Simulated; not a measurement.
**Two runs on C16HSi16**

System: C16HSi16 (slab, 33 atoms in the cell).
Method of run 1: DFT PBE+D3(BJ), scalar-relativistic, plane waves, PAW, PAW set soft_1, spin-polarised.

The structure derives from an entry of the Crystallography Open Database. Text and figures count atoms from 1; the logs count them from 0 in places.

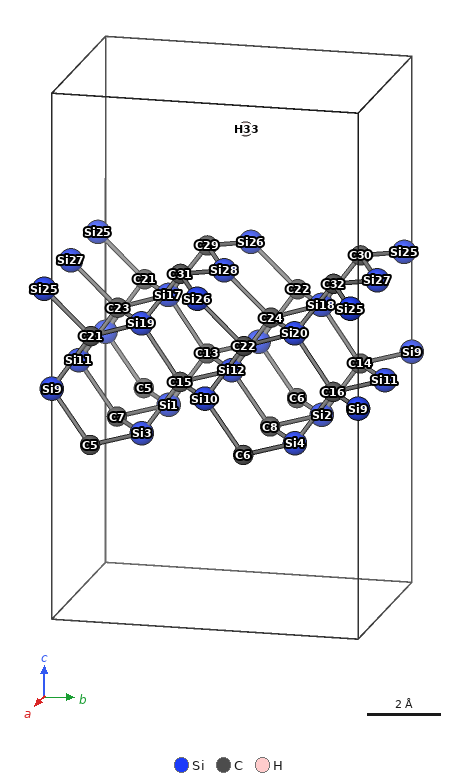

The input geometry (ball-and-stick view of the cell of the calculation, with the vacuum cut short, seen slightly off an axis; atoms are numbered from 1 in the order of the input). An atom can appear more than once, as a periodic image.

**Input file, run 1**
```yaml
crystal:
  lattice:
    - [6.1500408254, 0.0, 0.0]
    - [0.0, 8.6974711445, 0.0]
    - [0.0, 0.0, 22.0240399528]
  atoms:
    - { symbol: Si, position: [0.25, 0.25, 0.1816197214] }
    - { symbol: Si, position: [0.25, 0.75, 0.1816197214] }
    - { symbol: Si, position: [0.75, 0.25, 0.1816197214] }
    - { symbol: Si, position: [0.75, 0.75, 0.1816197214] }
    - { symbol: C, position: [0.0, 0.125, 0.1816197214] }
    - { symbol: C, position: [0.0, 0.625, 0.1816197214] }
    - { symbol: C, position: [0.5, 0.125, 0.1816197214] }
    - { symbol: C, position: [0.5, 0.625, 0.1816197214] }
    - { symbol: Si, position: [0.0, 0.0, 0.2514302652] }
    - { symbol: Si, position: [0.0, 0.5, 0.2514302652] }
    - { symbol: Si, position: [0.5, 0.0, 0.2514302652] }
    - { symbol: Si, position: [0.5, 0.5, 0.2514302652] }
    - { symbol: C, position: [0.25, 0.375, 0.2514302652] }
    - { symbol: C, position: [0.25, 0.875, 0.2514302652] }
    - { symbol: C, position: [0.75, 0.375, 0.2514302652] }
    - { symbol: C, position: [0.75, 0.875, 0.2514302652] }
    - { symbol: Si, position: [0.25, 0.2487676401, 0.3241346089] }
    - { symbol: Si, position: [0.25, 0.7487676401, 0.3241346089] }
    - { symbol: Si, position: [0.75, 0.2487676401, 0.3241346089] }
    - { symbol: Si, position: [0.75, 0.7487676401, 0.3241346089] }
    - { symbol: C, position: [0.0, 0.1276672686, 0.3228359847] }
    - { symbol: C, position: [0.0, 0.6276672686, 0.3228359847] }
    - { symbol: C, position: [0.5, 0.1276672686, 0.3228359847] }
    - { symbol: C, position: [0.5, 0.6276672686, 0.3228359847] }
    - { symbol: Si, position: [0.0, 0.9750565934, 0.3803269229] }
    - { symbol: Si, position: [0.0, 0.4750565934, 0.3803269229] }
    - { symbol: Si, position: [0.5, 0.9750565934, 0.3803269229] }
    - { symbol: Si, position: [0.5, 0.4750565934, 0.3803269229] }
    - { symbol: C, position: [0.25, 0.3762727029, 0.3915739334] }
    - { symbol: C, position: [0.25, 0.8762727029, 0.3915739334] }
    - { symbol: C, position: [0.75, 0.3762727029, 0.3915739334] }
    - { symbol: C, position: [0.75, 0.8762727029, 0.3915739334] }
    - { symbol: H, position: [0.25, 0.5012727029, 0.5459506965], spin: 1.0 }
basis:
  ecutwfc: 420
kpoints:
  mp_grid: { grid: [5, 3, 1] }
hamiltonian:
  xc: pbe
  pseudopotentials: { kind: paw, paw: { folder: soft_1 } }
  dispersion: d3bj
scf:
  occupations: { method: gaussian, width: 0.05 }
output:
  forces: true
  eigenvalues: true
  populations: true
magnetization:
  spin_polarized: true
efield:
  axis: 3
  dipole_correction: true
  ramp_width: 0.04
```

Command:
```bash
dft run input.yaml --threads 4 --pin off --max-ram 12288MiB --backend cpu --events-out ev --progress --plain --runs-dir out
```

Hardware: 4 threads of Arm Neoverse V1, 24 GiB of memory available, shared host.

**Output, shortened to warnings, some set-up lines, iterations and results (run 1)**
```
Basis set: ecut = 420 eV, 23025 PW (Γ), exchange–correlation on 90×120×300 points (8 copies of the dense FFT grid, shifted against one another)
Symmetry: 2 space group operations
k-points: 6 of 15 (time reversal used)
[...]
SCF iter   1: F=—  HF=-14230.510876 eV  |F-HF|=—  |Δ(HF+E_count)|=         —  Δρ=4.27e-2 (↑4.27e-2 ↓4.27e-2)  dr2=1.28e2  dr2_m=8.23e-3  M=1.000 μB ∫|m|=1.024 μB  β_m=1.00  …
SCF iter   2: F=—  HF=-14198.419549 eV  |F-HF|=—  |Δ(HF+E_count)|=    3.21e1  Δρ=1.75e-2 (↑1.75e-2 ↓1.75e-2)  dr2=1.99e1  dr2_m=2.38e-3  M=1.000 μB ∫|m|=1.013 μB  β_m=1.00  …
SCF iter   3: F=—  HF=-14193.554721 eV  |F-HF|=—  |Δ(HF+E_count)|=    4.86e0  Δρ=8.22e-3 (↑8.22e-3 ↓8.21e-3)  dr2=2.21e0  dr2_m=8.99e-4  M=1.000 μB ∫|m|=1.017 μB  β_m=1.00  …
SCF iter   4: F=—  HF=-14193.277076 eV  |F-HF|=—  |Δ(HF+E_count)|=   2.78e-1  Δρ=5.27e-3 (↑5.27e-3 ↓5.25e-3)  dr2=9.74e-1  dr2_m=3.83e-4  M=1.000 μB ∫|m|=1.017 μB  β_m=1.00  …
SCF iter   5: F=—  HF=-14193.190171 eV  |F-HF|=—  |Δ(HF+E_count)|=   8.69e-2  Δρ=2.10e-3 (↑2.10e-3 ↓2.09e-3)  dr2=4.30e-1  dr2_m=5.42e-5  M=1.000 μB ∫|m|=1.022 μB  β_m=1.00  …
[... 6 lines ...]
SCF iter  12: F=—  HF=-14193.162135 eV  |F-HF|=—  |Δ(HF+E_count)|=   6.77e-5  Δρ=1.12e-5 (↑1.12e-5 ↓1.12e-5)  dr2=3.94e-6  dr2_m=8.31e-9  M=1.000 μB ∫|m|=1.016 μB  β_m=1.20  …
SCF iter  13: F=—  HF=-14193.162147 eV  |F-HF|=—  |Δ(HF+E_count)|=   1.24e-5  Δρ=5.28e-6 (↑5.28e-6 ↓5.25e-6)  dr2=1.05e-6  dr2_m=6.86e-10  M=1.000 μB ∫|m|=1.016 μB  β_m=1.20  …
SCF iter  14: F=—  HF=-14193.162149 eV  |F-HF|=—  |Δ(HF+E_count)|=   1.68e-6  Δρ=1.76e-6 (↑1.76e-6 ↓1.76e-6)  dr2=1.43e-7  dr2_m=4.29e-10  M=1.000 μB ∫|m|=1.016 μB  β_m=1.20  …
SCF iter  15: F=-14193.162149 eV  HF=-14193.162149 eV  |F-HF|=2.53e-8  |Δ(HF+E_count)|=   2.65e-7  Δρ=6.08e-7 (↑6.01e-7 ↓6.08e-7)  dr2=1.64e-8  dr2_m=7.48e-11  M=1.000 μB …
SCF 1 converged in 15 iterations: F = -14193.162149 eV  dr2 = 1.64e-8
this state was not tested for a lower state beside it, because the mixer in use, unlike msr1, does not test its closes by its own steps (another_mixer; see scf.mixing.algorithm and scf.lower_state_search)
SCF converged after 15 iterations
Magnetization: 1.0000 μB (65.0000 up, 64.0000 down)
Absolute magnetization: 1.0162 μB (∫|ρ↑−ρ↓|, with the PAW one-centre terms)
Spin contamination: 0.0002 ħ² per cell (⟨S²⟩ above its minimum at these occupations)
Per-site moments (μB) at R_I (Å): [(0.0001735658647545649, 0.7767613175344256), (-2.244343988703053e-5, 0.7767613175344256), (2.6948951769290242e-5, 0.7767613175344256), (-1.8037179131701656e-5, 0.7767613175344256), (0.00010760220158739458, 0.7767613175344256), (0.0002152950103581264, …
Free energy (F): -14193.162149 eV
Harris-Foulkes:  -14193.162149 eV  (|F-HF|=2.53e-8)
Internal energy: -14193.162149 eV  (E = F + TS)
E sigma→0 (E₀):  -14193.162149 eV
Entropy (-TS):   -0.000000 eV (-0.000 meV/atom)
Fermi energy:    -0.700353 eV
Dipole field:    D = -0.005192 V/Å  (p = -0.033802 e·Å, saw-weighted, corrected)
Work function:   Φ+ = 5.0377 eV   Φ− = 4.9234 eV
Levels:          The Fermi level and band energies are counted from a zero that moves with the ramp; work functions are not
--- Per-component energies (eV) ---
  E_band       = -889.160384
  E_kinetic    = 2093.107892
  E_local      = -54922.322451  (includes V_loc(G=0)·N_el)
  E_nonlocal   = 728.338063
  E_hartree    = 26538.299720
  E_xc         = -1675.874556
[...]
```

For run 2 the input was changed thus:
```diff
-basis:
-  ecutwfc: 420
-  populations: true
```

What does this change do to the results?

The energy doesn't change within 0.01 meV per atom. The number of SCF iterations is the same.

**Output, shortened to warnings, some set-up lines, iterations and results (run 2)**
```
Basis set: ecut = 420 eV, 23025 PW (Γ), exchange–correlation on 90×120×300 points (8 copies of the dense FFT grid, shifted against one another)
Symmetry: 2 space group operations
k-points: 6 of 15 (time reversal used)
[...]
SCF iter   1: F=—  HF=-14230.510876 eV  |F-HF|=—  |Δ(HF+E_count)|=         —  Δρ=4.27e-2 (↑4.27e-2 ↓4.27e-2)  dr2=1.28e2  dr2_m=8.23e-3  M=1.000 μB ∫|m|=1.024 μB  β_m=1.00  …
SCF iter   2: F=—  HF=-14198.419549 eV  |F-HF|=—  |Δ(HF+E_count)|=    3.21e1  Δρ=1.75e-2 (↑1.75e-2 ↓1.75e-2)  dr2=1.99e1  dr2_m=2.38e-3  M=1.000 μB ∫|m|=1.013 μB  β_m=1.00  …
SCF iter   3: F=—  HF=-14193.554721 eV  |F-HF|=—  |Δ(HF+E_count)|=    4.86e0  Δρ=8.22e-3 (↑8.22e-3 ↓8.21e-3)  dr2=2.21e0  dr2_m=8.99e-4  M=1.000 μB ∫|m|=1.017 μB  β_m=1.00  …
SCF iter   4: F=—  HF=-14193.277076 eV  |F-HF|=—  |Δ(HF+E_count)|=   2.78e-1  Δρ=5.27e-3 (↑5.27e-3 ↓5.25e-3)  dr2=9.74e-1  dr2_m=3.83e-4  M=1.000 μB ∫|m|=1.017 μB  β_m=1.00  …
SCF iter   5: F=—  HF=-14193.190171 eV  |F-HF|=—  |Δ(HF+E_count)|=   8.69e-2  Δρ=2.10e-3 (↑2.10e-3 ↓2.09e-3)  dr2=4.30e-1  dr2_m=5.42e-5  M=1.000 μB ∫|m|=1.022 μB  β_m=1.00  …
[... 6 lines ...]
SCF iter  12: F=—  HF=-14193.162135 eV  |F-HF|=—  |Δ(HF+E_count)|=   6.77e-5  Δρ=1.12e-5 (↑1.12e-5 ↓1.12e-5)  dr2=3.94e-6  dr2_m=8.31e-9  M=1.000 μB ∫|m|=1.016 μB  β_m=1.20  …
SCF iter  13: F=—  HF=-14193.162147 eV  |F-HF|=—  |Δ(HF+E_count)|=   1.24e-5  Δρ=5.28e-6 (↑5.28e-6 ↓5.25e-6)  dr2=1.05e-6  dr2_m=6.86e-10  M=1.000 μB ∫|m|=1.016 μB  β_m=1.20  …
SCF iter  14: F=—  HF=-14193.162149 eV  |F-HF|=—  |Δ(HF+E_count)|=   1.68e-6  Δρ=1.76e-6 (↑1.76e-6 ↓1.76e-6)  dr2=1.43e-7  dr2_m=4.29e-10  M=1.000 μB ∫|m|=1.016 μB  β_m=1.20  …
SCF iter  15: F=-14193.162149 eV  HF=-14193.162149 eV  |F-HF|=2.53e-8  |Δ(HF+E_count)|=   2.65e-7  Δρ=6.08e-7 (↑6.01e-7 ↓6.08e-7)  dr2=1.64e-8  dr2_m=7.48e-11  M=1.000 μB …
SCF 1 converged in 15 iterations: F = -14193.162149 eV  dr2 = 1.64e-8
this state was not tested for a lower state beside it, because the mixer in use, unlike msr1, does not test its closes by its own steps (another_mixer; see scf.mixing.algorithm and scf.lower_state_search)
SCF converged after 15 iterations
Magnetization: 1.0000 μB (65.0000 up, 64.0000 down)
Absolute magnetization: 1.0162 μB (∫|ρ↑−ρ↓|, with the PAW one-centre terms)
Spin contamination: 0.0002 ħ² per cell (⟨S²⟩ above its minimum at these occupations)
Per-site moments (μB) at R_I (Å): [(0.0001735658647545649, 0.7767613175344256), (-2.244343988703053e-5, 0.7767613175344256), (2.6948951769290242e-5, 0.7767613175344256), (-1.8037179131701656e-5, 0.7767613175344256), (0.00010760220158739458, 0.7767613175344256), (0.0002152950103581264, …
Free energy (F): -14193.162149 eV
Harris-Foulkes:  -14193.162149 eV  (|F-HF|=2.53e-8)
Internal energy: -14193.162149 eV  (E = F + TS)
E sigma→0 (E₀):  -14193.162149 eV
Entropy (-TS):   -0.000000 eV (-0.000 meV/atom)
Fermi energy:    -0.700353 eV
Dipole field:    D = -0.005192 V/Å  (p = -0.033802 e·Å, saw-weighted, corrected)
Work function:   Φ+ = 5.0377 eV   Φ− = 4.9234 eV
Levels:          The Fermi level and band energies are counted from a zero that moves with the ramp; work functions are not
--- Per-component energies (eV) ---
  E_band       = -889.160384
  E_kinetic    = 2093.107892
  E_local      = -54922.322451  (includes V_loc(G=0)·N_el)
  E_nonlocal   = 728.338063
  E_hartree    = 26538.299720
  E_xc         = -1675.874556
[...]
```

**The two runs side by side**

| quantity | run 1 | run 2 |
| --- | --- | --- |
| outcome | converged | converged |
| free energy per atom (eV) | −430.0958 | −430.0958 |
| gap on the mesh (eV) | 0.35 | 0.35 |
| net moment of the cell (μB) | 1.00 | 1.00 |
| absolute moment of the cell (μB) | 1.02 | 1.02 |
| work function (eV) | 5.04 | – |
| largest force (eV/Å) | 3.302 | 3.302 |
| SCF iterations | 15 | 15 |
| irreducible k-points | 6 | 6 |
| plane waves at Γ | 23025 | 23025 |
| wall time (shared host) | 82 s | 79 s |

For both runs: Warnings: no lower state was ruled out.
